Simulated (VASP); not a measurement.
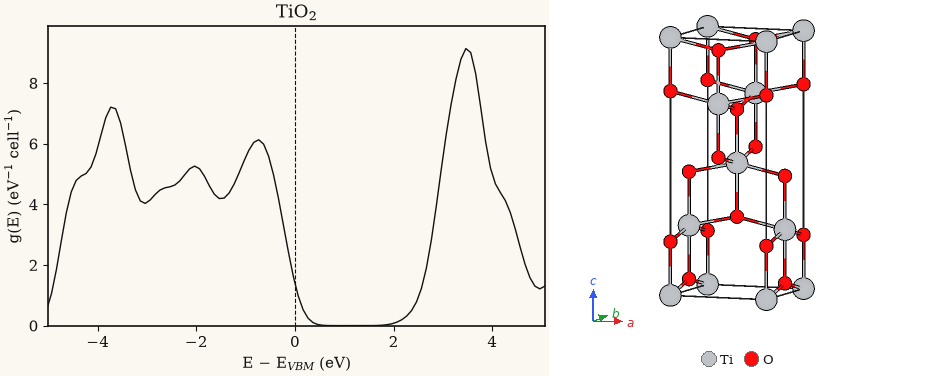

Density of states, beside the structure. Energies are counted from the top of the valence band. The DOS curve is built from the levels of the k mesh with Gaussians 0.55 eV wide, which also blur the band edges; ripples of that width can come from the mesh.

System: anatase TiO2, space group I4_1/amd (No. 141), 6 atoms in the primitive cell.

```cif
data_structure
_symmetry_space_group_name_H-M 'P 1'
_symmetry_Int_Tables_number 1
_cell_length_a 5.4854
_cell_length_b 5.4854
_cell_length_c 5.4854
_cell_angle_alpha 139.567
_cell_angle_beta 139.567
_cell_angle_gamma 58.512
_cell_volume 68.79
loop_
_atom_site_label
_atom_site_type_symbol
_atom_site_fract_x
_atom_site_fract_y
_atom_site_fract_z
_atom_site_occupancy
Ti1 Ti 0.00000 0.00000 0.00000 1
Ti2 Ti 0.75000 0.25000 0.50000 1
O1 O 0.20823 0.20823 0.00000 1
O2 O 0.95823 0.45823 0.50000 1
O3 O 0.54177 0.04177 0.50000 1
O4 O 0.79177 0.79177 0.00000 1
```

VASP 6.6.1; PBE with D3(BJ) dispersion, VASP PAW PBE potentials, release 64 (Ti_sv, O), no spin polarisation, no spin-orbit coupling, 10×10×10 k mesh, 520 eV cutoff.

### Is there a gap at the Fermi level, and how wide?

There is a gap; over the k points computed it is 2.07 eV (indirect; the smallest direct gap on the k mesh is 2.43 eV).

LDA, GGA and most meta-GGA functionals understate gaps. The cell was derived from a database entry in an earlier step, so it needn't be the measured one.

Run time: the PBE+D3(BJ) band structure behind this (6 atoms in its input) needed 8.7 min on 2 MPI ranks of AMD EPYC 9R45 (Zen 5). Launch command: `mpirun -np 2 vasp_std > vasp.out`. The host was shared with other jobs, which can slow a run.
